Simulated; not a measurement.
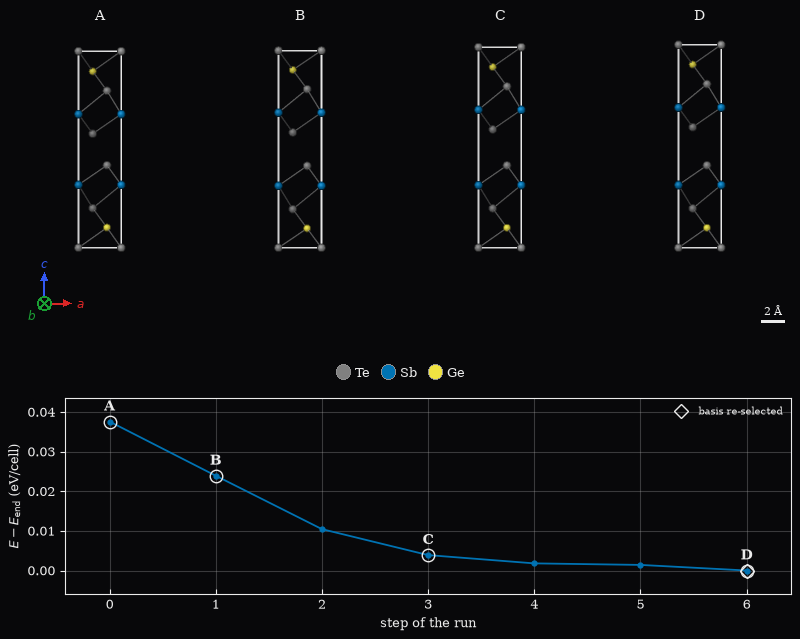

Frames of a relaxation of a crystal of Ge2Sb2Te5 (set up in P-3m1), marked on the history of the run. The picture is a ball-and-stick view of the cell of the calculation, seen along the b axis.

The run lets cell and atoms move.

Method: Kohn-Sham DFT of a periodic cell, PBE, built-in PAW.

The input:
```yaml
crystal:
  lattice:
    - [4.2940644248, 0.0, 0.0]
    - [-2.1470322124, 3.7187688774, 0.0]
    - [0.0, 0.0, 17.101346]
  atoms:
    - { symbol: Te, position: [0.6666666667, 0.3333333333, 0.419892] }
    - { symbol: Te, position: [0.3333333333, 0.6666666667, 0.580108] }
    - { symbol: Te, position: [0.3333333333, 0.6666666667, 0.201542] }
    - { symbol: Te, position: [0.6666666667, 0.3333333333, 0.798458] }
    - { symbol: Te, position: [0.0, 0.0, 0.0] }
    - { symbol: Sb, position: [0.0, 0.0, 0.320068] }
    - { symbol: Sb, position: [0.0, 0.0, 0.679932] }
    - { symbol: Ge, position: [0.6666666667, 0.3333333333, 0.102895] }
    - { symbol: Ge, position: [0.3333333333, 0.6666666667, 0.897105] }
hamiltonian:
  xc: pbe
  pseudopotentials: { kind: paw }
kpoints:
  mp_grid: { grid: [7, 7, 2] }
scf:
  occupations: { method: fermi_dirac, width: 0.05 }
output:
  forces: true
  stress: true
  eigenvalues: true
relax:
  f_tol: 0.01
  max_steps: 40
  cell: { stress_tol: 0.05 }
```

Run as
```bash
dft run input.yaml --threads 4 --pin off --max-ram 11264MiB --backend cpu --events-out ev --progress --plain --runs-dir out
```

What happens along the run?

The largest moves relative to the cell, 0.25 Å, are those of Te atoms. By element the largest moves are Te 0.25 Å, Sb 0.19 Å, Ge 0.08 Å. The volume changes by +3.2 %, with a = b 4.294 → 4.292 Å (0.0 %), c 17.101 → 17.665 Å (+3.3 %). Near-neighbour distances that change, for instance: Ge–Te 3.040 → 3.025 Å, Sb–Te 3.202 → 3.209 Å. The space group stays P-3m1 (No. 164). Over 5 accepted moves (6 points after the start) the energy falls by 37.6 meV per cell of the calculation. The largest force component goes from 0.091 to 0.0023 eV/Å. The pressure goes from 0.32 to 0.01 GPa. At 1 point the geometry stayed and the basis and grid were re-selected for the new cell (energy shift of 1.4 meV per cell of the calculation at most each time). The run took 80 s on 4 threads of Arm Neoverse N1 (shared host), peak memory 1 GiB. Energy changes below include the shifts from bases selected anew. From step 0 to 1: Te atoms move most (0.10 Å), volume +1.3 %, energy −13.7 meV per cell of the calculation. From step 1 to 3: Te atoms move most (0.09 Å), volume +0.8 %, energy −20.0 meV per cell of the calculation. From step 3 to 6: Te atoms move most (0.08 Å), volume +1.0 %, energy −3.9 meV per cell of the calculation.

| step | E − E(0), meV/atom | largest force component, eV/Å | pressure, GPa | volume, Å³/atom | note |
| --- | --- | --- | --- | --- | --- |
| 0 | 0.00 | 0.0913 | 0.32 | 30.343 |  |
| 1 | -1.52 | 0.1664 | -0.11 | 30.751 |  |
| 2 | -3.02 | 0.0794 | -0.02 | 30.822 |  |
| 3 | -3.74 | 0.0237 | 0.04 | 31.011 |  |
| 4 | -3.98 | 0.0148 | 0.04 | 31.199 |  |
| 5 | -4.02 | 0.0023 | 0.01 | 31.316 |  |
| 6 | -4.18 | 0.0023 | 0.01 | 31.316 | same geometry, new basis |

Limits of the set-up: without a dispersion correction the spacing of layers or molecules that only dispersion holds together is unreliable.
